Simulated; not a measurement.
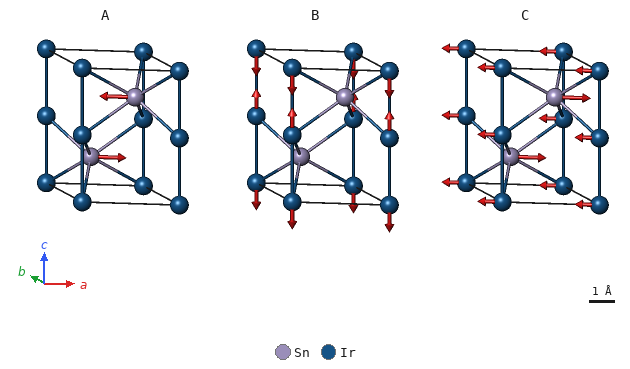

Modes of a crystal of SnIr, space group P6₃/mmc (No. 194), at the zone centre (one member of each degenerate set). The red arrows give the relative displacements of the atoms. Style: ball-and-stick. Shown: the cell of the calculation, slightly off an axis.

All numbers below come from DFT PBE, scalar-relativistic, plane waves, PAW.

The frequencies depend somewhat on the k-mesh and the smearing.

Which are infrared-active and which Raman-active?

A is E₂g, Raman-active by symmetry (152 cm⁻¹). B is B₂u, silent by symmetry (neither infrared- nor Raman-active) (146 cm⁻¹). C is E₁u, infrared-active by symmetry (164 cm⁻¹). The crystal has a centre of inversion, so no mode is both. In a metal the free carriers screen the infrared response.

Cost: the PBE phonon run behind this took 26 min of wall time on one thread of Arm Neoverse V2, with a peak memory of 1.8 GiB. The host was shared, and the program was a development build.
